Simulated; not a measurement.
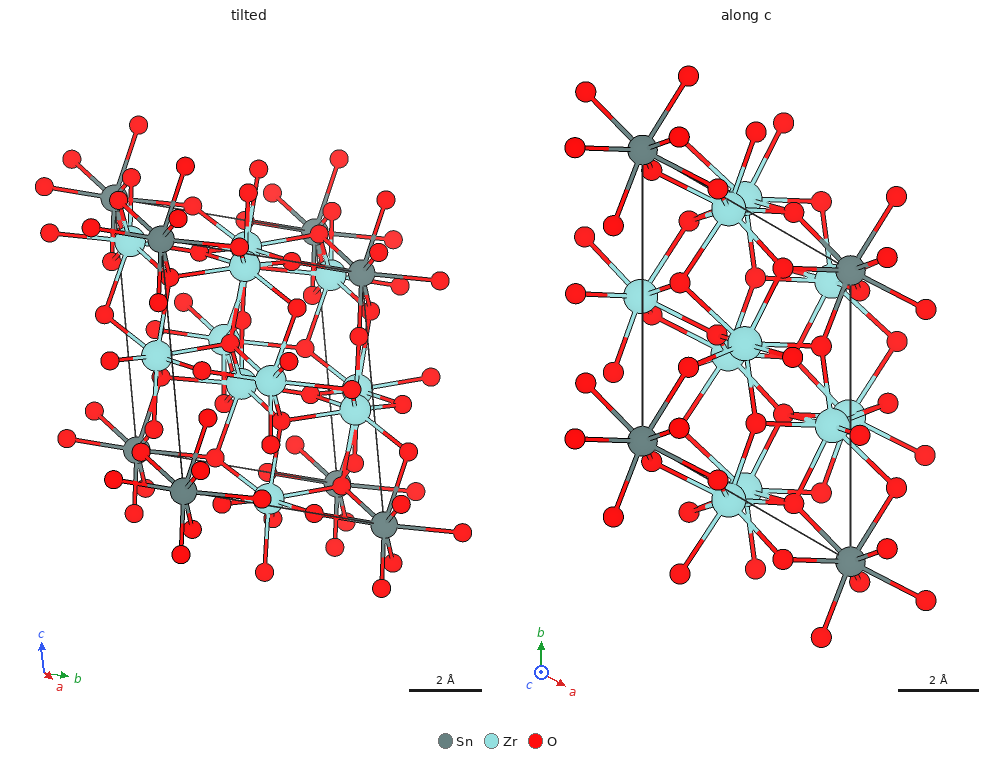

Ball-and-stick drawing of the structure, looking slightly off an axis and along the c axis. The outline marks the simulation cell. A few atoms beyond the faces are included.

The box has a = 6.73 Å, b = 7.31 Å, c = 7.31 Å, α = 90.92°, β = 116.26°, γ = 116.26°.

Bonding distances used: O–Sn up to 2.67 Å, O–Zr up to 2.63 Å (cut-off distances).

The composition is Zr₇SnO₁₆.

**Which atoms are bonded to Zr?**

Seven O at about 2.0 to 2.3 Å. Some metal-metal contacts may not be counted.

**How is Sn coordinated?**

Seven O at about 2.0 to 2.3 Å. Some metal-metal contacts may not be counted.

**How far does the bonding extend?**

The bonds build a three-dimensional framework.

Source of the structure: a structure listed in the Materials Project, repeated into a supercell with a point defect put in. The atoms were relaxed in a fixed cell with DFT PBEsol, scalar-relativistic, plane waves, PAW.

Timing: the PBEsol relaxation behind this (24 atoms in its input) took 19 s on 8 threads of Arm Neoverse V1, with a peak memory of 0.95 GiB. The host was shared, so the time is rough. The program was a development build.
